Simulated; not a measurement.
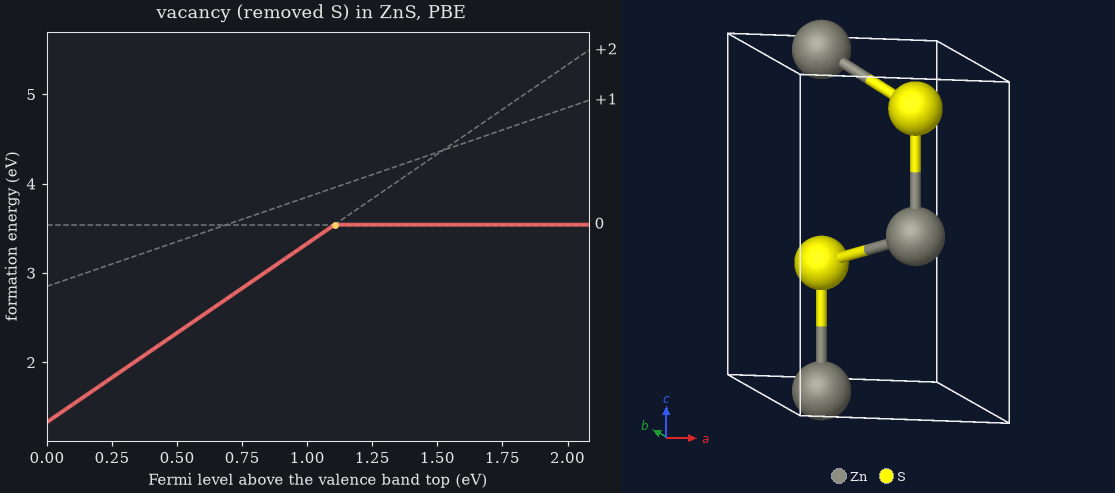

Formation energy of each charge state against the Fermi level for vacancy (removed S) in ZnS. The thick line follows the lowest charge state; the axis spans the host's computed gap. The cell is drawn beside the plot.

The stable charge changes at 1.11 eV (+2/0) above the valence band top. Of the charges run, the lowest is +2 at the valence band top, +2 at mid-gap and 0 at the conduction band bottom, 2.08 eV higher. Charge +1 is never the lowest although its neighbours on both sides are, a negative-U behaviour. With the Fermi level at mid-gap the formation energy is 3.4 eV against the elements' standard states.

How it was computed, with an electronic-structure code: charge states of a point defect in a periodic supercell, each relaxed, energies over the elements' standard states with the Fermi level at the host's valence band top, point-charge and potential alignment terms added, no band filling term, levels over that top; plane waves with PAW datasets; energies extrapolated to zero smearing. Level: PBE, allowed.

- host atoms in supercell: 48
- wave cutoff: 420 eV
- k mesh: 2×2×2
- occupations: Gaussian
- smearing width: 0.01 eV
- k shift: (0.5, 0.5, 0.5) (mesh steps)
- start displacement: 0 Å
- defect kind: vacancy
- removed element: S
- defect place: (0.3333, 0.6667, 0.3747) (fraction of the host cell vector)
- host gap: 2.081 eV
- static dielectric xx yy zz: (9, 9, 9.61)

Cell as given: a = 3.844 Å, b = 3.844 Å, c = 6.305 Å, α = 90.00°, β = 90.00°, γ = 120.00°; 4 atoms.

Caveats: a crossing between the sampled k points may be missed; charged cell in a neutralising background; coarse k mesh; small supercell; symmetry that the supercell leaves at the site kept.

Wall time of the runs: PBE single point (48 atoms), 28 s; PBE relaxation (3 runs, 47 atoms), 3.7 to 9.2 min each. They ran on 4 threads of Intel Xeon Platinum 8259CL (Skylake/Cascade Lake). Launch command: `dft run input.yaml --threads 4 --pin off --max-ram 10240MiB --backend cpu --events-out ev --progress --plain --runs-dir out`. Each time covers all that its run computed. The machines were shared, and the program was a development build.
